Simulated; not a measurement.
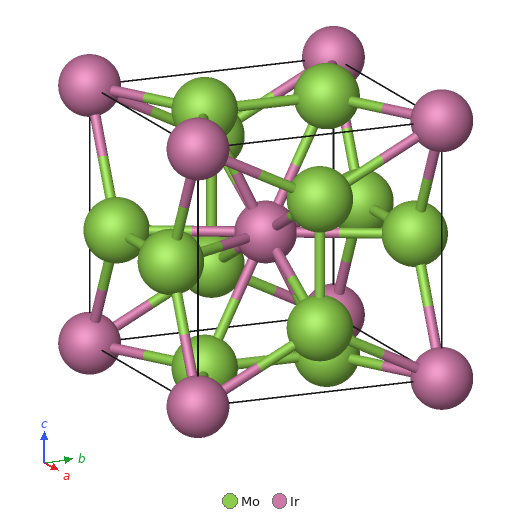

The crystal in a ball-and-stick representation, seen slightly off an axis. Thin lines show the conventional unit cell, with boundary atoms drawn in all their periodic places. Cell: a = 4.99 Å, b = 4.99 Å, c = 4.99 Å, α = 90.00°, β = 90.00°, γ = 90.00°.

The model was built from a structure listed in the Materials Project. Earlier steps of the study may have refined or changed the cell and positions. It was run through an electronic-structure code as a DFT input.

What is this?

This is Mo$_{3}$Ir. Symmetry: Pm-3n (No. 223), primitive cubic lattice. Type of structure: Cr₃Si (A15) type. Atoms per cell: 8 (6 Mo, 2 Ir). Mo is coordinated by four Ir and two Mo (about 2.8 Å to Ir, 2.5 Å to Mo). Ir is coordinated by twelve Mo at about 2.8 Å. Not all metal-metal contacts are counted. The bonds build a three-dimensional framework.

Level of theory and settings: DFT PBE, scalar-relativistic, plane waves, PAW, plane waves up to 420 eV, an 8×8×8 grid in reciprocal space, Gaussian smearing of 0.1 eV, no spin polarisation.

How large a gap does the method give, if there is one?

A metal: bands cross the Fermi level.

How are the electrons shared out in a Bader analysis?

Mo +0.45 e; Ir -1.36 e.

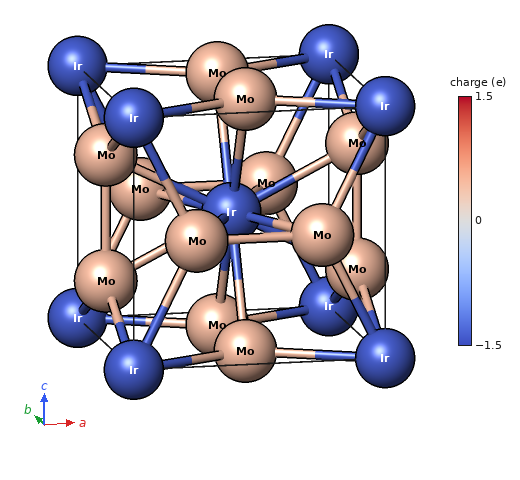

The atoms coloured by those charges. The run's cell of 8 atoms is drawn.

Has the structure come to rest?

Yes. All forces vanish to within 0.01 eV/Å. The pressure is 0.0 GPa, close to zero.

The PBE single point behind this (8 atoms in its input) took 94 s (wall time) on one thread of Intel Xeon Platinum 8488C (Sapphire Rapids), with a peak memory of 0.76 GiB. Launch command: `dft run input.yaml --threads 1 --pin off --max-ram 2560MiB --backend cpu --events-out ev --progress --plain --runs-dir out`. The host was shared, so the time is rough. The program was a development build.
